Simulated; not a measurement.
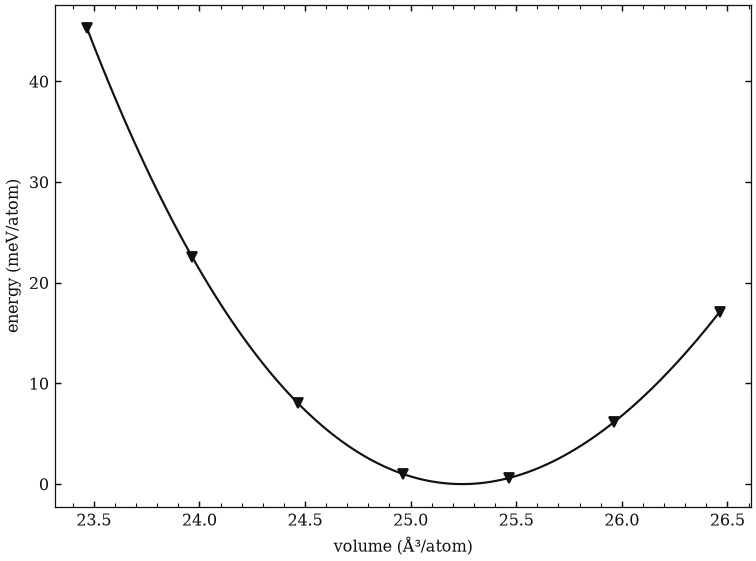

Plotted: energy against volume.

How it was computed, with an electronic-structure code: plane-wave DFT, no spin polarisation; energies at scaled volumes of the given cell, shape and fractions fixed, counted from the fit's minimum, third-order Birch-Murnaghan fit. Level: r2SCAN with D4.

Q: For which of these solids was it computed?
A. C, Fd-3m (No. 227)
B. InAs, P6_3mc (No. 186)
C. Te₂Mo, P6_3/mmc (No. 194)

A: C, Te₂Mo: energy from 0.60 meV/atom to 45.30 meV/atom, V0 25.24 Å³/atom, B0 102 GPa. The others give: InAs, energy from 0.40 meV/atom to 23.39 meV/atom, V0 28.21 Å³/atom, B0 58.5 GPa; C, energy from 0.80 meV/atom to 35.99 meV/atom, V0 5.614 Å³/atom, B0 455 GPa.

For InAs, limits of the calculation: shape and atomic fractions are frozen while scaling, which makes layered, chain and framework solids too stiff.

For Te₂Mo, limits of the calculation: shape and atomic fractions are frozen while scaling, which makes layered, chain and framework solids too stiff.

Cost: 9 timed runs behind this (inputs of 2 to 6 atoms) needed 5.5 to 44 s of wall time each (median 7.2 s), on 2 threads of Intel Xeon Platinum 8581C (Emerald Rapids) or Intel Xeon at 2.6 GHz (Ice Lake). The hosts were shared, so the times are rough. The program was a development build.
